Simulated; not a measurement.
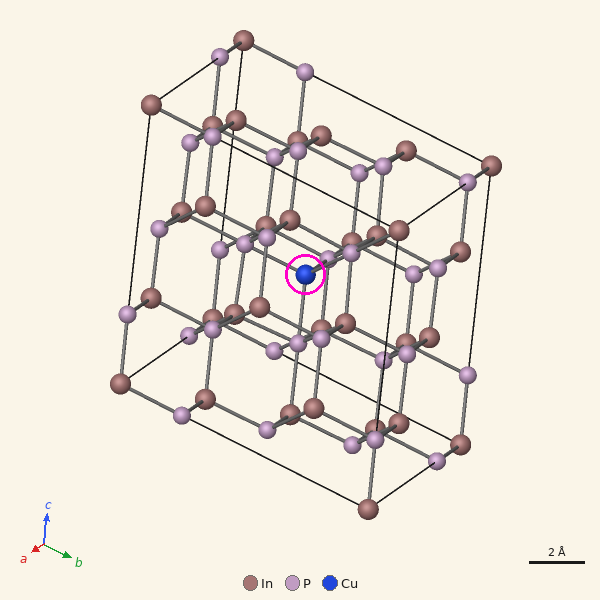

Ball-and-stick drawing of the structure, looking slightly off an axis. Lines trace the edges of the supercell. The host is InP, in a cell of 32 sites, and the cell carries a charge of +1. A ring marks the defect's site.

Describe the defect.

Answer. An interstitial copper atom. It is bonded to four P in a tetrahedral arrangement at about 2.5 Å.

Calculation details: unnamed code, DFT PBE, scalar-relativistic, plane waves, PAW; 420 eV cutoff, 2×2×2 k-mesh, Gaussian smearing of 0.02 eV, collinear spins.

Does the calculation give a net moment?

Answer. No net moment in this solution.

The atoms were relaxed in the host's cell with the program, DFT PBE, scalar-relativistic, plane waves, PAW.

The PBE relaxation behind this (33 atoms in its input) took 4.1 min of wall time on 4 threads of Arm Neoverse V1, with a peak memory of 3.4 GiB. The machine was shared with other jobs. The program was a development build.
